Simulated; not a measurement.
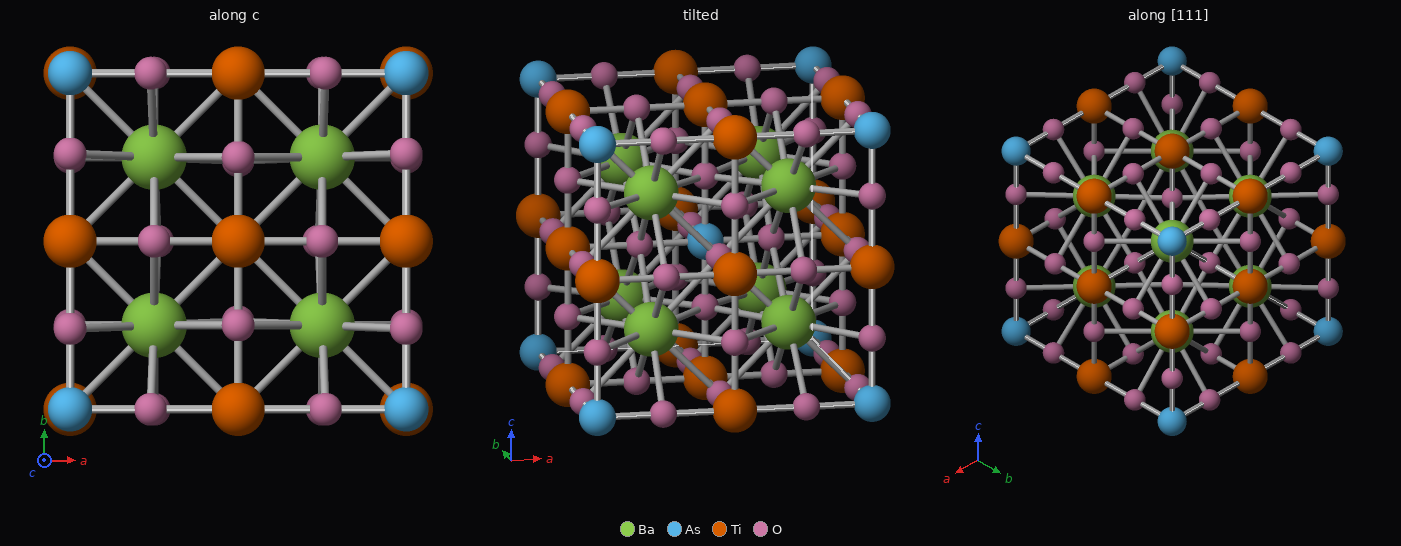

Crystal structure, ball-and-stick style, seen along the c axis, slightly off an axis and along [111]. The frame is the conventional unit cell; atoms at its boundary are shown with their periodic copies.

Unit-cell dimensions: a = 8.012 Å, b = 8.012 Å, c = 8.012 Å, α = 90.00°, β = 90.00°, γ = 90.00°.

The composition is Ba4Ti3AsO12.

> Give the crystal system and centring.

Body-centred cubic.

> What are the neighbours of Ba?

Twelve O in a cuboctahedral arrangement at about 2.8 Å.

> How do the bonded atoms link up through the crystal?

The bonds build a three-dimensional framework.

The structure comes from a structure as deposited in the Crystallography Open Database, repeated into a supercell with a point defect put in. The atoms were relaxed in a fixed cell with DFT, PBE, plane-wave PAW, scalar-relativistic.

Cost: the run behind this (20 atoms in its input) took 30 s (wall time) on one thread of Intel Xeon Platinum 8488C (Sapphire Rapids), with a peak memory of 0.78 GiB. The host was shared with other jobs. The program was a development build.
